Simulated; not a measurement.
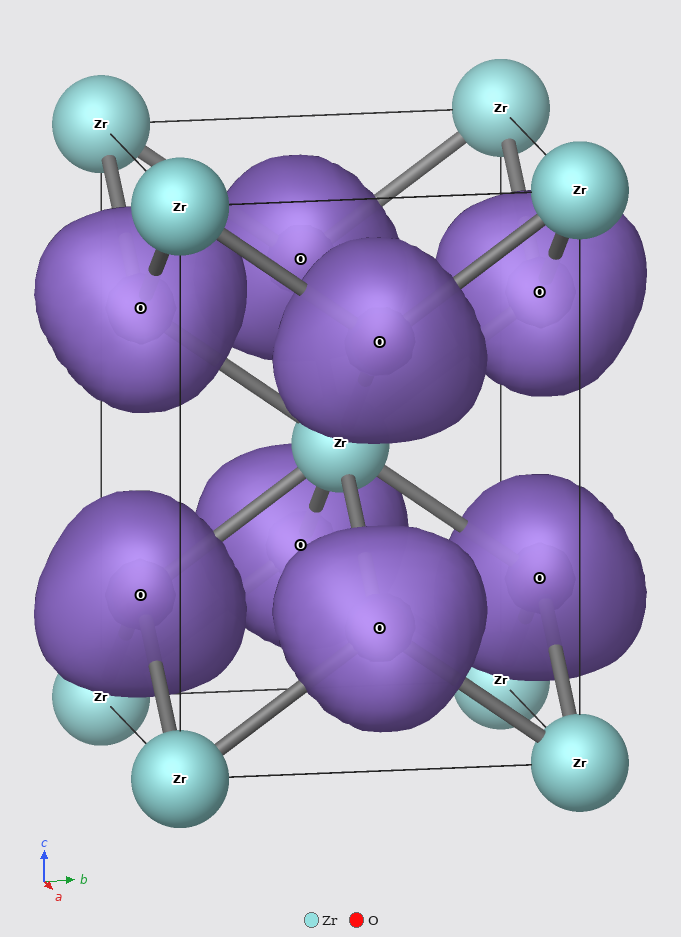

ZrO$_{2}$. Isosurface of the ELF at 0.6 (purple), seen slightly off an axis. Core shells and regions of very low density are left out. Sticks mark near contacts.

Space group I4/mmm; changed on purpose from its base cell (strain -0.030 along x and y, -0.015 along z, atoms carried along); computed pressure about 30 GPa in this cell.

Theory: DFT PBE, scalar-relativistic, plane waves, PAW.

> Where are the electrons localised?

The surface consists of four regions wrapped around O (the valence shell of each), counted in one cell of 6 atoms. Regions shared between cells count once.

Values along some short contacts:
Zr–O (2.14 Å): the ELF peaks at about 0.85 in the valence shell of O, 0.6 Å from its nucleus, and drops to about 0.20 between the two atoms; no shared electron pair shows on this line.

The PBE single point behind this (3 atoms in its input) took 2.4 s (wall time) on one thread of Intel Xeon at 2.7 GHz, with a peak memory of 0.34 GiB. The host was shared, and the program was a development build.
